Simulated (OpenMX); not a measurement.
System: Pb.

```
Pb
1.0
     3.50778   -3.50778    0.00000
     3.50778    3.50778    0.00000
     0.00000    0.00000    6.87800
Pb
4
Cartesian
  1.7539 1.7539 1.7195
  1.7539 -1.7539 5.1585
  0.0000 0.0000 0.0000
  3.5078 0.0000 3.4390
```

Space group I4₁/amd; a cell that goes back to a database of computed crystals (as listed there, or changed since), not necessarily the ambient phase.

Computed with Kohn-Sham DFT of a periodic cell, PBE, OpenMX 2013 PBE set in OpenMX 3.8.5.

### What can the converged valence pseudo-density tell about the bonding?

Pb–Pb (3.02 Å): the density is about 0.26 e/Å³ at the midpoint.

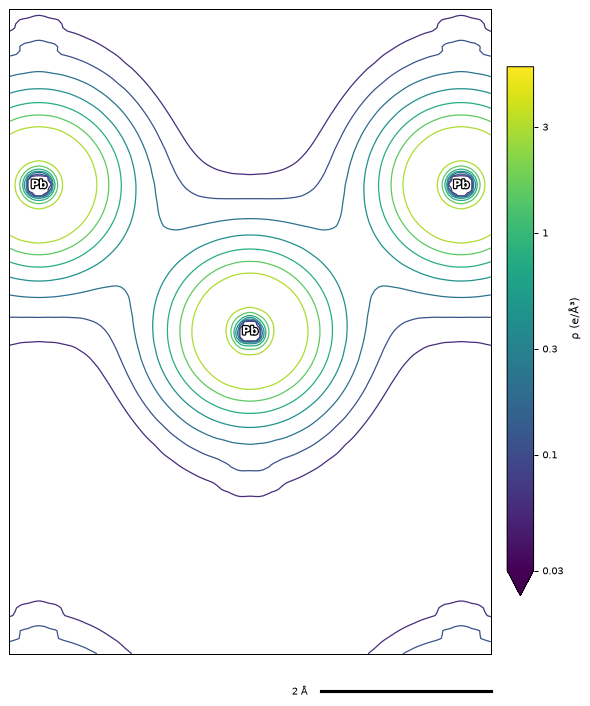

Computed valence pseudo-density on the (010) plane of the conventional cell. 

The density is the valence pseudo-density of a pseudopotential calculation; it isn't the true density close to the nuclei.

Timing: a run of the PBE single point behind this (2 atoms in its input) took 2 min (wall time) on one thread of Intel Xeon 6975P-C (Granite Rapids). The command was `openmx Pb.dat -nt 1 > Pb.std`. The host was shared with other jobs.
